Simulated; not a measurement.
# Calculations on Ga₂Pt

Part 1: One mode

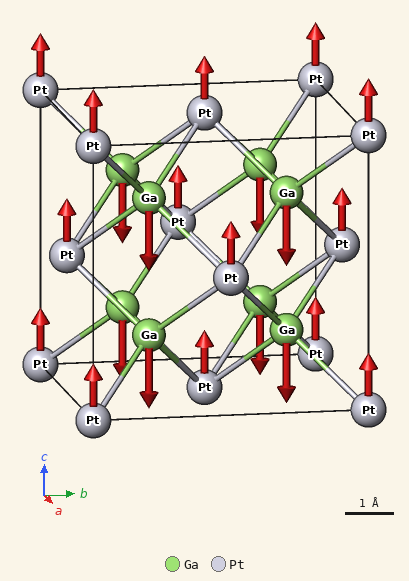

One vibrational mode of solid Ga2Pt at the zone centre. The red arrows are the displacements of the atoms (eigenvector over the root of the mass), of arbitrary overall length and sign. A ball-and-stick model of the conventional cell (4 times the calculation's cell), seen slightly off an axis. Lengths and directions refer to the drawn axes.

All numbers below come from DFT LDA, scalar-relativistic, plane waves, PAW. Settings: plane-wave cutoff 420 eV; k-point mesh 12 × 12 × 12; occupations fermi dirac; smearing width 0.15 eV; no spin polarisation.

The frequencies depend somewhat on the k-mesh and the smearing.

Give the symmetry, activity and frequency of this mode.

This is the T₁u mode (triply degenerate; one member of the set is drawn) at 5.13 THz, the lowest optical level, infrared-active by symmetry. The Ga sublattice moves against the Pt sublattice, along c; the kinetic energy is shared as Ga 58 %, Pt 42 %. In this calculation the crystal has no gap, so free carriers would screen its infrared response.

Part 2: One mode

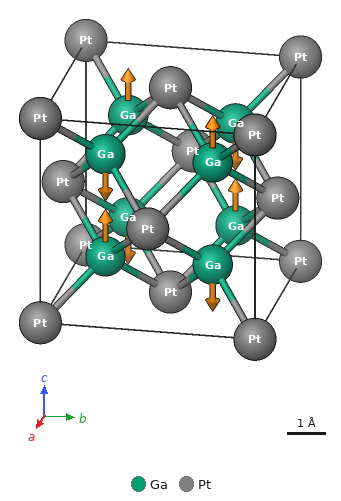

One vibrational mode of solid Ga2Pt at 0.98 times its rest volume at the zone centre. Displacements are drawn as orange arrows; their common scale and sign are arbitrary. Style: ball-and-stick. Shown: the conventional cell (4 times the calculation's cell), from a free direction. Lengths and directions refer to the drawn axes.

Theory: DFT LDA, scalar-relativistic, plane waves, PAW.

Input file:
```yaml
crystal:
  lattice:
    - [0.0, 2.9159886527, 2.9159886527]
    - [2.9159886527, 0.0, 2.9159886527]
    - [2.9159886527, 2.9159886527, 0.0]
  atoms:
    - { symbol: Ga, position: [0.25, 0.25, 0.25] }
    - { symbol: Ga, position: [0.75, 0.75, 0.75] }
    - { symbol: Pt, position: [0.0, 0.0, 0.0] }
basis:
  ecutwfc: 420
kpoints:
  mp_grid: { grid: [12, 12, 12] }
hamiltonian:
  xc: lda
scf:
  occupations: { method: fermi_dirac, width: 0.15 }
output:
  eigenvalues: true
phonons:
  method: dfpt
  eigenvectors: true
```

Launched with:
```bash
dft run input.yaml --threads 1 --pin off --max-ram 3072MiB --backend cpu --events-out ev --progress --plain --runs-dir out
```

The frequencies depend somewhat on the k-mesh and the smearing.

> What mode is this, and where does it lie in the spectrum?

This is the T₂g mode (triply degenerate; one member of the set is drawn) at 182 cm⁻¹, the highest optical level, Raman-active by symmetry. The Pt atoms stay at rest; atoms of one kind move against one another, with no net shift of their sublattice.

Part 3: Softest mode

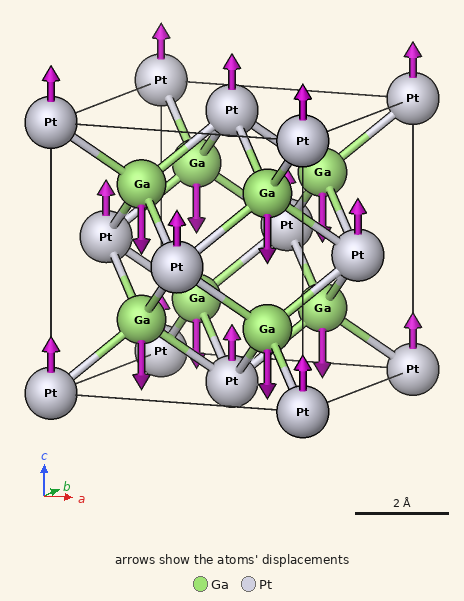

The lowest optical mode of crystalline Ga2Pt at 1.02 times its rest volume, space group Fm-3m (No. 225), at the zone centre. The purple arrows are the displacements of the atoms (eigenvector over the root of the mass), of arbitrary overall length and sign. The picture is a ball-and-stick view of the conventional cell (4 times the calculation's cell), seen slightly off an axis. Lengths and directions refer to the drawn axes.

All numbers below come from DFT LDA, scalar-relativistic, plane waves, PAW. Set-up: plane-wave cutoff 420 eV; k-point mesh 12 × 12 × 12; occupations fermi dirac; smearing width 0.15 eV; no spin polarisation.

The frequencies depend somewhat on the k-mesh and the smearing.

> Is the structure stable against all modes at this point?

Yes: this softest mode has a real frequency, and so have all others here. That speaks for this wave vector alone: the rest of the zone isn't judged here. This is the T₁u mode (triply degenerate; one member of the set is drawn) at 162 cm⁻¹, the lowest optical level, infrared-active by symmetry. The Ga sublattice moves against the Pt sublattice, along c; the kinetic energy is shared as Ga 58 %, Pt 42 %. In this calculation the crystal has no gap, so free carriers would screen its infrared response.

Run times: 3 timed runs behind this (LDA phonon) took 54 to 79 s of wall time each, on one thread of Arm Neoverse V2. The hosts were shared, so the times are rough. The program was a development build.
